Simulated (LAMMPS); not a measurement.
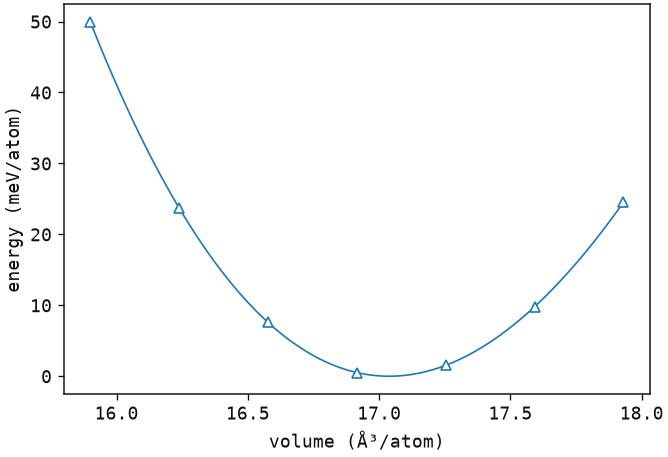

Plotted: energy against volume for Nb₃Ir, space group Pm-3n (No. 223).

Starting cell:
```
CELL_PARAMETERS angstrom
5.13400 0.00000 0.00000
0.00000 5.13400 0.00000
0.00000 0.00000 5.13400
ATOMIC_POSITIONS crystal
Ir 0.50000 0.50000 0.50000
Ir 0.00000 0.00000 0.00000
Nb 0.00000 0.50000 0.25000
Nb 0.00000 0.50000 0.75000
Nb 0.50000 0.25000 0.00000
Nb 0.75000 0.00000 0.50000
Nb 0.50000 0.75000 0.00000
Nb 0.25000 0.00000 0.50000
```

Calculation (LAMMPS 22 Jul 2025 update 4): interatomic potential or force field; energies at scaled volumes of the given cell, shape and fractions fixed unless a setting frees them, counted from the fit's minimum, third-order Birch-Murnaghan fit.

method MEAM; potentials library.meam.

This calculation gives: equilibrium volume 17.04 Å³/atom and bulk modulus 185 GPa.

Now Ir is replaced by Sn on all its sites, which gives Nb₃Sn in the same structure. What happens?

The equilibrium volume rises from 17.04 to 17.20 Å³/atom (+0.9 %) and the bulk modulus falls from 185 to 154 GPa (−17 %).

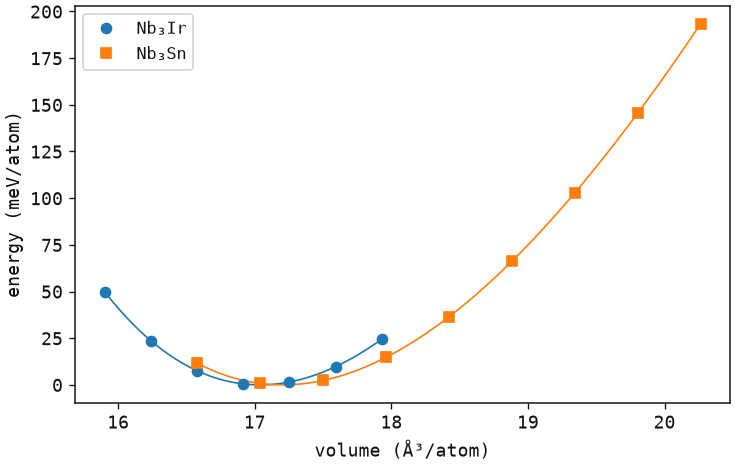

The two results together.

For both, limits of the calculation: cross terms by mixing rule.

V0 and the bulk modulus come from third-order Birch–Murnaghan fits.

Run times: of two timed runs behind this, the shorter took 0.08 s of wall time and the longer 0.12 s, on one thread of AMD EPYC 9R45 (Zen 5) or Arm Neoverse N1. Launch command: `lmp -in in.lammps -log none -nocite`. The hosts were shared, so the times are rough.
